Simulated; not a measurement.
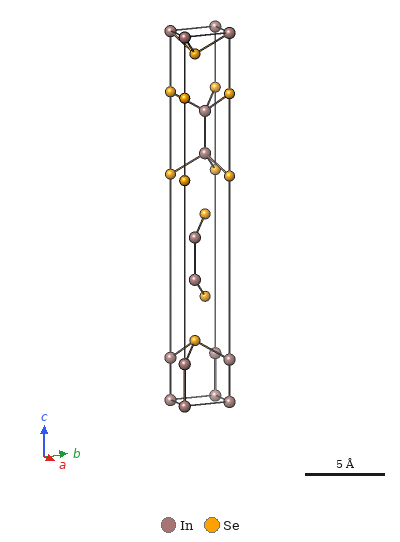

Figure 1. The input geometry (ball-and-stick view of the cell 3 times as large as that of the calculation, set on its symmetry axes, seen slightly off an axis).

InSe: geometry relaxation

The run: geometry relaxation of InSe (R3m, 4 atoms in the cell). Method and program: DFT LDA+D3(BJ), scalar-relativistic, plane waves, PAW, PAW set soft_1, no spin polarisation.

The structure derives from an entry of the Crystallography Open Database.

The program's output:
```
Warning: [file] the record states the generating functional pbe (its physics header spells it `PBE`), which answers neither for hamiltonian.xc's functional nor for the lda family's — results may be inconsistent (PPs are generated against a specific XC)
Warning: [file] the record states the generating functional pbe (its physics header spells it `PBE`), which answers neither for hamiltonian.xc's functional nor for the lda family's — results may be inconsistent (PPs are generated against a specific XC)
Warning: the engine holds no damping parameters fitted to this dispersion correction and functional, so the run takes those fitted to pbe (hamiltonian.dispersion, under Limitations)
basis.fft_grid_basis auto: the FFT boxes are laid along the combinations [[1, -1, 0], [0, 1, 0], [0, -1, 1]] of the cell's own vectors, 3.920, 8.191 and 3.920 Å long. The dense box has 27×60×27 points. Along the cell's own vectors, as sized, it would have 60×60×60, 4.94 times as many. Of the 6 symmetry operations that the crystal satisfies within crystal.symmetry.tolerance (time reversal apart; of a slab, those that keep its plane) the dense box along the cell's own vectors carries 6, and the one as laid loses 4 of those. basis.fft_grid_basis: typed keeps the cell's own vectors: state it where this run's energies or levels are differenced outside the engine with another run's, or held beside a run that keeps those vectors. Those combinations have planes normal to reciprocal vector 3, as the cell's own vectors have. Each planar average written beside output.write_density, output.write_potential has a row for each plane of the box: 27. The volumetric files lie along those combinations, not along the cell's own vectors: a cube or XSF file states them, and fields.json those of NumPy files.
Engine: dft, aarch64-unknown-linux-gnu
Pseudopotentials: kind: paw
Pseudopotential: In, paw, valence charge 13, recommended cutoff 420 eV (normal), [file]
Pseudopotential: Se, paw, valence charge 16, recommended cutoff 420 eV (normal), [file]
Functional definition: SPW92
  exchange = slater_x
  correlation = pw_c
Crystal: 4 atoms, lattice volume = 104.774 Å³
Basis set: ecut = 420 eV, 2067 PW (Γ), FFT grids on a1−a2, a2, −a2+a3
Bands: 35, of which v1, the nominal top of the filled ones, is band 29 counted from 1 (28 counted from 0)
Symmetry: 6 space group operations
Space group: R3m (ITA 160), of the structure as read, at distance tolerance 4.7e-5 Å
k-points: 189 of 1728 (time reversal used)
Non-local potential: In, projectors of the file, l = 0: 2, l = 1: 2, l = 2: 2, l = 3: 1
Non-local potential: Se, projectors of the file, l = 0: 2, l = 1: 2, l = 2: 3, l = 3: 1
PAW form: soft (Blöchl's): semilocal exchange-correlation on the pseudo side does not see the compensation charge
PAW frozen core: In, regenerated for the run's functional, and the local potential with it (the file was generated under x = pbe(κ = 0.804, μ = 0.2195149727645171), c = pbe(β = 0.06672455060314922))
PAW frozen core: Se, regenerated for the run's functional, and the local potential with it (the file was generated under x = pbe(κ = 0.804, μ = 0.2195149727645171), c = pbe(β = 0.06672455060314922))
PAW one-centre angular grid: In, 590 points (default); XC on 64 Gauss nodes
PAW one-centre angular grid: Se, 590 points (default); XC on 64 Gauss nodes
Initial density: superposition of atomic densities (chi_scale 0.1, normalization cell, long waves kept (reshape's long-wave potential 0.60 eV rms))
Initial wavefunctions: pseudopotential atomic-orbital guess
Functional: x = slater, c = lda
SCF iter   1: F=—  HF=-21687.043744 eV  |F-HF|=—  |Δ(HF+E_count)|=         —  Δρ=5.18e-2  dr2=1.58e1  ethr=3.10e-3  ⟨swp⟩=6.9  Hψ=29373  notcnv=0
preconditioner: auto → Resta (q_TF=auto, 2.472 Å⁻¹)  ε∞=3.3  [insulator: Δε(μ)=0.113 eV  Ē_g=14.742 eV  σ=0.020 eV  W_gap=1.00  n_scr=30 (ndim 8)  ℏωp=22.4 eV  f_vac=0.008  D(μ)=0.00/eV (n_scr^D=0)  ε∞_Penn≈3.3]
SCF iter   2: F=—  HF=-21684.401654 eV  |F-HF|=—  |Δ(HF+E_count)|=    2.64e0  Δρ=1.81e-2  dr2=7.60e-1  ethr=3.10e-3  ⟨swp⟩=3.7  Hψ=13700  notcnv=0  defer=222
SCF iter   3: F=—  HF=-21684.202775 eV  |F-HF|=—  |Δ(HF+E_count)|=   1.99e-1  Δρ=6.87e-3  dr2=5.11e-2  ethr=1.31e-3  ⟨swp⟩=2.8  Hψ=9404  notcnv=0  defer=222
SCF iter   4: F=—  HF=-21684.185808 eV  |F-HF|=—  |Δ(HF+E_count)|=   1.70e-2  Δρ=1.14e-3  dr2=3.53e-3  ethr=8.81e-5  ⟨swp⟩=3.0  Hψ=13195  notcnv=0  defer=222
SCF iter   5: F=—  HF=-21684.184094 eV  |F-HF|=—  |Δ(HF+E_count)|=   1.71e-3  Δρ=5.48e-4  dr2=6.80e-4  ethr=6.08e-6  ⟨swp⟩=2.0  Hψ=12786  notcnv=0  defer=222
SCF iter   6: F=—  HF=-21684.184056 eV  |F-HF|=—  |Δ(HF+E_count)|=   3.81e-5  Δρ=1.22e-4  dr2=2.76e-5  ethr=1.17e-6  ⟨swp⟩=2.0  Hψ=7388  notcnv=0  defer=222
SCF iter   7: F=—  HF=-21684.184062 eV  |F-HF|=—  |Δ(HF+E_count)|=   5.73e-6  Δρ=3.89e-5  dr2=1.49e-6  ethr=4.76e-8  ⟨swp⟩=2.0  Hψ=12056  notcnv=0  defer=222
SCF iter   8: F=—  HF=-21684.184061 eV  |F-HF|=—  |Δ(HF+E_count)|=   3.30e-7  Δρ=1.08e-5  dr2=2.35e-7  ethr=2.57e-9  ⟨swp⟩=2.0  Hψ=11503  notcnv=0  defer=222
SCF iter   9: F=-21684.184061 eV  HF=-21684.184061 eV  |F-HF|=4.94e-9  |Δ(HF+E_count)|=   7.38e-8  Δρ=2.96e-6  dr2=1.13e-8  ethr=1.72e-10  ⟨swp⟩=15.1  Hψ=56222  notcnv=0
SCF 1 converged in 9 iterations: F = -21684.184061 eV  dr2 = 1.13e-8
  Residual-converged pass: ⟨swp⟩=1.0  Hψ=7371  notcnv=0  max |occ|·‖R‖ = 6.9e-9 eV (tolerance 1.0e-8 eV)  dr2=1.13e-8  dr2_onsite=8.57e-9  max |Δocc| = 1.0e-38
  greatest PAW one-centre occupation: 1.000 electrons in one spin orbital (limit 2), on the Se atom at site 3 (counted from 0), in its partial waves of l = 2
relax step   1: F+E_penalty+E_count = -21684.18406120 eV  Δ(F+E_penalty+E_count) = +0.000e0 eV  max|allowed force component| = 9.827e-4 eV/Å  Δτ_max = 0.0000 Å  P = -0.006 GPa  Ω = 104.774 Å³  (9 SCF iters, dr2 threshold 1.00e-7 eV, accepted)
Initial density: handed on by an earlier stage of this run
Initial wavefunctions: pseudopotential atomic-orbital guess (no wavefunctions were taken with the density)
iter 1 solved again at ethr=5.99e-8 eV; its pass at ethr=3.10e-3 eV (dr2=3.48e-5 eV) is discarded
SCF iter   1: F=—  HF=-21684.184060 eV  |F-HF|=—  |Δ(HF+E_count)|=         —  Δρ=2.89e-6  dr2=1.19e-8  ethr=5.99e-8  ⟨swp⟩=3.8  Hψ=46211  notcnv=0
preconditioner: auto → Resta (q_TF=auto, 2.472 Å⁻¹)  ε∞=3.5  [insulator: Δε(μ)=0.313 eV  Ē_g=14.115 eV  σ=0.020 eV  W_gap=1.00  n_scr=30 (ndim 8)  ℏωp=22.4 eV  f_vac=0.041  D(μ)=0.00/eV (n_scr^D=0)  ε∞_Penn≈3.5]
SCF iter   2: F=—  HF=-21684.184061 eV  |F-HF|=—  |Δ(HF+E_count)|=   1.33e-6  Δρ=1.86e-6  dr2=4.21e-9  ethr=2.05e-11  ⟨swp⟩=2.6  Hψ=12620  notcnv=0
SCF iter   3: F=—  HF=-21684.184061 eV  |F-HF|=—  |Δ(HF+E_count)|=  8.66e-10  Δρ=9.49e-7  dr2=1.39e-9  ethr=7.26e-12  ⟨swp⟩=2.1  Hψ=12102  notcnv=0
SCF iter   4: F=—  HF=-21684.184061 eV  |F-HF|=—  |Δ(HF+E_count)|=  4.98e-10  Δρ=2.73e-7  dr2=1.36e-10  ethr=2.40e-12  ⟨swp⟩=2.1  Hψ=8146  notcnv=0
SCF iter   5: F=-21684.184061 eV  HF=-21684.184061 eV  |F-HF|=1.09e-11  |Δ(HF+E_count)|=  7.28e-12  Δρ=1.21e-7  dr2=2.08e-11  ethr=1.00e-12  ⟨swp⟩=6.0  Hψ=31405  notcnv=0
SCF 2 converged in 5 iterations: F = -21684.184061 eV  dr2 = 2.08e-11
relax step   2: F+E_penalty+E_count = -21684.18406120 eV  Δ(F+E_penalty+E_count) = -5.373e-9 eV  max|allowed force component| = 1.019e-3 eV/Å  Δτ_max = 0.0000 Å  P = -0.006 GPa  Ω = 104.774 Å³  stress off target by 7.43e-3 GPa  SCF on the basis re-selected at this cell (its energy is not comparable with the rows above)  (5 SCF iters)
```

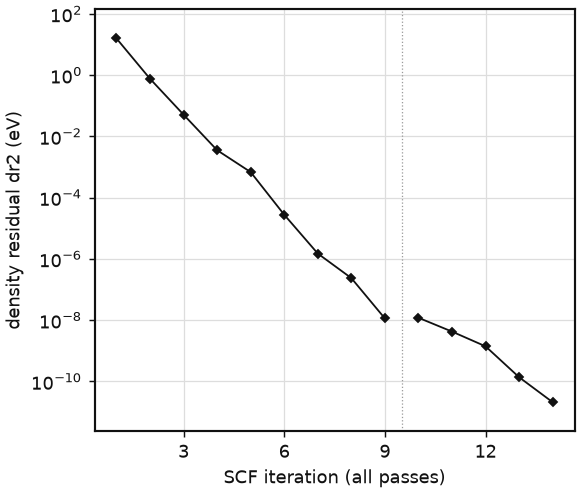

Figure 2. Convergence of the self-consistent field: density residual dr2 against the SCF iteration. The dotted lines part the SCF passes of the relaxation: geometry steps, rejected trials and re-solves on a re-selected basis. The passes take 9 and 5 iterations.

```
basis re-selected at this cell: Δ(F+E_penalty+E_count) = -5.373e-9 eV, ΔP = -0.000 GPa vs the last step (what re-selecting the basis moved, of the pressure what is left beyond the Pulay correction that the steps carried, after the strain that the cell walked since its last selection, with what the two solves' SCF thresholds leave and, on support functions, any second-order correction that the steps lacked; it is no measure of the basis error at this ecutwfc). This SCF's stress stands 7.43e-3 GPa from its target on what of the cell is left free (relax.cell.stress_tol is 5.00e-2 GPa) and its largest allowed force component is 1.02e-3 eV/Å (relax.f_tol is 5.00e-3 eV/Å): within both
SCF converged after 5 iterations
Free energy (F): -21684.184061 eV
Harris-Foulkes:  -21684.184061 eV  (|F-HF|=1.09e-11)
Internal energy: -21684.184061 eV  (E = F + TS)
E sigma→0 (E₀):  -21684.184061 eV
Fermi energy:    8.542829 eV
--- Per-component energies (eV) ---
  E_band       = -866.224191
  E_kinetic    = 664.788480
  E_local      = -7857.686728  (includes V_loc(G=0)·N_el)
  E_nonlocal   = -40.135990
  E_hartree    = 3838.549418
  E_xc         = -454.941092
  E_vxc        = -363.971304  (∫ρ·V_xc dr)
  E_paw        = -12230.442893  (= ΣΔE_a)
  E_vpaw       = -946.316760  (= ΣTr[D̂ρ^β])
  E_aug_tail   = -0.000560  (compensation charges beyond the density's cutoff)
  E_ewald      = -5607.962358
  E_disp       = -1.356126  (pairwise vdW)
  E_core_change = 5.003789  (= ΣΔE_core)
  E_smearing   = -0.000000  (= −TS)
  E_closure    = -0.000000  (closes the sum)
  Σ components = -21684.184061   (vs F -21684.184061, Δ=0.00e0)
--- Forces (eV/Å), atoms counted from 1 ---
  atom   1  In     0.00000000     0.00000000     0.00008269
  atom   2  In     0.00000000     0.00000000     0.00005426
  atom   3  Se     0.00000000     0.00000000     0.00088188
  atom   4  Se    -0.00000000    -0.00000000    -0.00101912
  max |Σ_I F_I| component: 2.83e-7 eV/Å
--- Stress (GPa, compression-positive) ---
       -0.007432       0.000000       0.000000
        0.000000      -0.007432      -0.000000
        0.000000      -0.000000      -0.004181
  P = ⅓ Tr σ = -0.0063 GPa (-0.063 kbar)
--- Band table (eV; the first three rows and the last of 189) ---
  k-point 0: bands = ["-39.4873", "-39.4873", "-39.4817", "-39.4817", "-39.4647", "-39.4647", "-39.4624", "-39.4624", "-39.4558", "-39.4548", "-6.6501", "-6.4069", "-6.4069", "-6.2927", "-6.2927", "-6.2866", "-6.2866", "-6.0941", "-6.0724", "-6.0724", "-5.8387", "-5.0143", "1.3752", "4.8910", "6.3946", "6.8245", "6.8245", "7.1457", "7.1457", "10.3841", "10.5346", "12.6691", "12.6691", "13.1737", "13.7542"]
  k-point 1: bands = ["-39.4873", "-39.4873", "-39.4817", "-39.4817", "-39.4647", "-39.4647", "-39.4624", "-39.4624", "-39.4558", "-39.4548", "-6.6510", "-6.4627", "-6.4060", "-6.3385", "-6.2900", "-6.2865", "-6.2817", "-6.1141", "-6.0732", "-6.0316", "-5.7216", "-4.9403", "1.4435", "4.6745", "6.1310", "6.7042", "6.7120", "7.0663", "7.0734", "10.5538", "10.8812", "12.2327", "12.7357", "13.1733", "13.5687"]
  k-point 2: bands = ["-39.4873", "-39.4872", "-39.4817", "-39.4816", "-39.4648", "-39.4648", "-39.4624", "-39.4624", "-39.4557", "-39.4548", "-6.6645", "-6.5500", "-6.4343", "-6.4044", "-6.2977", "-6.2697", "-6.2670", "-6.1278", "-6.0752", "-5.9817", "-5.4474", "-4.7407", "1.6297", "4.1245", "5.3126", "6.4461", "6.4980", "6.8674", "7.1627", "10.6084", "11.0035", "12.0959", "12.6993", "12.8987", "13.9585"]
  k-point 188: bands = ["-39.4873", "-39.4873", "-39.4817", "-39.4817", "-39.4647", "-39.4647", "-39.4624", "-39.4624", "-39.4558", "-39.4548", "-6.6497", "-6.4077", "-6.4077", "-6.2924", "-6.2924", "-6.2866", "-6.2866", "-6.1641", "-6.0720", "-6.0720", "-5.5918", "-5.2369", "2.0077", "3.4418", "6.7483", "6.7483", "7.2389", "7.2389", "8.3859", "8.6988", "10.5881", "12.4963", "12.4963", "14.0100", "14.0100"]
--- Relaxed structure (1 steps of the walk, 1 accepted, 1 SCFs on fresh bases) ---
  F+E_penalty+E_count = -21684.18406120 eV   max|allowed force component| = 1.019e-3 eV/Å   (the final SCF, on the basis selected at the relaxed cell)
  cell:  # Å, volume = 104.7740 Å³
    - [1.960072679091672, 1.131648488904808, 7.8726039725]
    - [-1.960072679091672, 1.131648488904808, 7.8726039725]
    - [0.0, -2.263296977809617, 7.8726039725]
  atoms:
    - { symbol: In, position: [-0.0012281314, -0.0012281314, -0.0012281314] }
    - { symbol: In, position: [0.1135336629, 0.1135336629, 0.11353366289999997] }
    - { symbol: Se, position: [0.6110856872, 0.6110856872, 0.6110856872] }
    - { symbol: Se, position: [0.8343087814, 0.8343087814, 0.8343087813999999] }
```

Trajectory as extended XYZ (Å, eV, eV/Å), 2 frames, from step=1 to step=2:
```
4
Lattice="1.9601 1.1316 7.8726 -1.9601 1.1316 7.8726 0.0000 -2.2633 7.8726" Properties=species:S:1:pos:R:3:forces:R:3 step=1 energy=-21684.18406 pressure_GPa=-0.01
In    0.0000    0.0000   -0.0290    0.0000   0.0000   0.0001
In    0.0000    0.0000    2.6814    0.0000   0.0000   0.0001
Se    0.0000    0.0000   14.4325    0.0000   0.0000   0.0009
Se    0.0000    0.0000   19.7045    0.0000   0.0000  -0.0010
4
Lattice="1.9601 1.1316 7.8726 -1.9601 1.1316 7.8726 0.0000 -2.2633 7.8726" Properties=species:S:1:pos:R:3:forces:R:3 step=2 energy=-21684.18406 pressure_GPa=-0.01
In    0.0000    0.0000   -0.0290    0.0000   0.0000   0.0001
In    0.0000    0.0000    2.6814    0.0000   0.0000   0.0001
Se    0.0000    0.0000   14.4325    0.0000   0.0000   0.0009
Se    0.0000    0.0000   19.7045    0.0000   0.0000  -0.0010
```

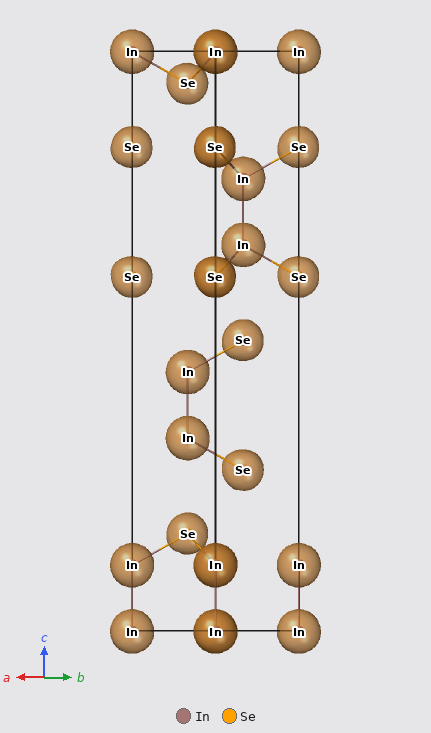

Figure 3. Isosurface of the valence pseudo-density at 0.8 e/Å³ (orange), seen along [110]. Sticks mark near contacts. The outline is the cell set on symmetry axes. At this value the density breaks into separate islands; it holds about 70 % of the electrons treated as valence (semicore included). It is pinched off along the In–Se (2.60 Å) and In–In (2.71 Å) contacts. On the grid the lowest density along these lines, outside the cores, is 0.43 e/Å³ (In–Se, 2.60 Å) and 0.37 e/Å³ (In–In, 2.71 Å). In a PAW calculation such maps are meaningful between the atoms, not at the nuclei.

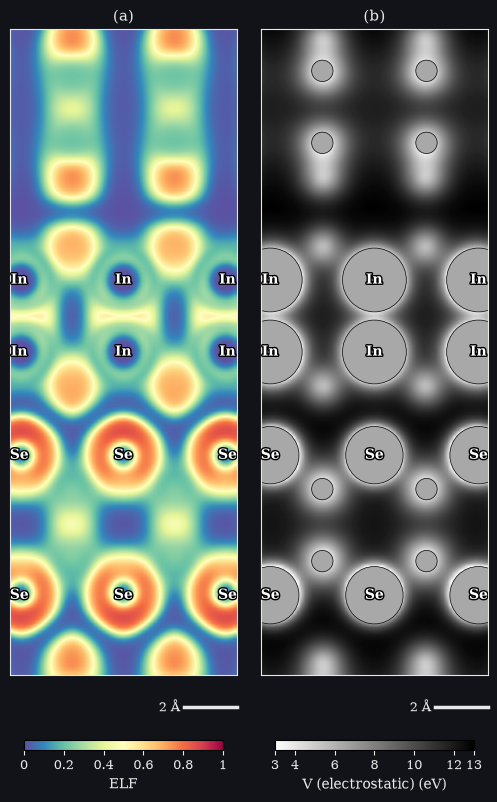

Figure 4. (a) electron localisation function; (b) electrostatic potential energy of an electron on the (010) plane of the conventional cell. Grey discs, where drawn, cover atomic cores. In–In (2.71 Å): the ELF is about 0.50 at the midpoint. Outside the cores the potential energy rises away from the atoms and is highest about 2.5 Å from the nearest atoms; outside the discs it spans about 10 eV, and its zero is arbitrary.

The run was set up as follows.

Input:
```yaml
crystal:
  lattice:
    - [1.9600726791, 1.1316484889, 7.8726039725]
    - [-1.9600726791, 1.1316484889, 7.8726039725]
    - [0.0, -2.2632969778, 7.8726039725]
  atoms:
    - { symbol: In, position: [-0.0012281314, -0.0012281314, -0.0012281314] }
    - { symbol: In, position: [0.1135336629, 0.1135336629, 0.1135336629] }
    - { symbol: Se, position: [0.6110856872, 0.6110856872, 0.6110856872] }
    - { symbol: Se, position: [0.8343087814, 0.8343087814, 0.8343087814] }
basis:
  ecutwfc: 420
kpoints:
  mp_grid: { grid: [12, 12, 12] }
hamiltonian:
  xc: lda
  pseudopotentials: { kind: paw, paw: { folder: soft_1 } }
  dispersion: d3bj
scf:
  occupations: { method: gaussian, width: 0.02 }
output:
  forces: true
  stress: true
  eigenvalues: true
  write_density: true
  write_potential: true
  elf: true
  volumetric_format: npy
relax:
  adjacent_minimum: "off"
  f_tol: 0.005
  max_steps: 80
  cell: { stress_tol: 0.05 }
```

Command:
```bash
dft run input.yaml --threads 4 --pin off --max-ram 8192MiB --backend cpu --events-out ev --progress --plain --runs-dir out
```

Summary:

- outcome: converged
- space group (tolerance 0.01 Å): R3m (160)
- electrons treated: 58
- free energy: −21684.1841 eV
- Fermi energy: 8.543 eV
- gap on the k-point mesh: 0.31 eV
- pressure: −0.01 GPa
- final volume: 104.77 Å³
- largest force (length of the vector) at the end: 0.001 eV/Å
- final cell: a = 8.191 Å, b = 8.191 Å, c = 8.191 Å, α = 27.69°, β = 27.69°, γ = 27.69°
- hardware: 4 threads of Arm Neoverse V2, 24 GiB of memory available, shared host
- wall time: 38 s (CPU time 2.5 min)
- peak memory: 0.78 GiB

Remarks:

Notes on the run: the PAW datasets were made with another functional; the dispersion correction has no parameters fitted for this combination and takes those fitted for PBE.
